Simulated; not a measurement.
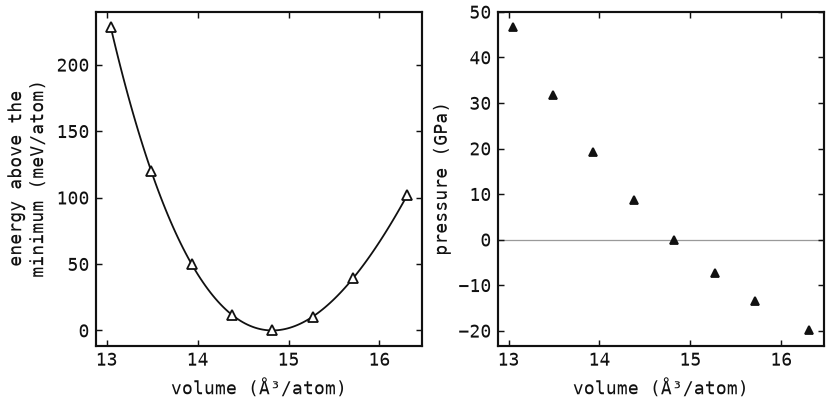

The picture above shows the energy above the minimum and pressure against volume for TiPt₃, space group Pm-3m (No. 221).

Cell as given: a = 3.899 Å, b = 3.899 Å, c = 3.899 Å, α = 90.00°, β = 90.00°, γ = 90.00°; 4 atoms.

Calculation: third-order Birch-Murnaghan fit to density functional energies at scaled volumes of the given relaxed cell, shape and atoms relaxed at each volume (as far as symmetry leaves them free); energies count from the fitted minimum; plane waves with PAW datasets, Γ-centred k mesh. Level: PBEsol, no spin polarisation.

wave cutoff 420 eV; k mesh 12×12×12; occupations Gaussian; smearing width 0.1 eV.

### What equilibrium volume and bulk modulus follow from the curve?

A third-order Birch–Murnaghan fit gives V0 = 14.82 Å³/atom, B0 = 266 GPa and B′ = 5.0.

### How does the pressure vary with volume?

It falls from 46.70 GPa at volume 13.044 Å³/atom to −19.94 GPa at 16.305 Å³/atom, and changes sign near 14.82 Å³/atom.

### Is there a gap?

No, the levels on the k mesh show a metal at every point.

Wall times with 4 atoms in the input, where recorded: PBEsol single point (7 runs), 6.9 to 11 s each; PBEsol cell relaxation, 31 s. They ran on one thread of Arm Neoverse V2. Each time covers all that its run computed. The hosts were shared, and the program was a development build.
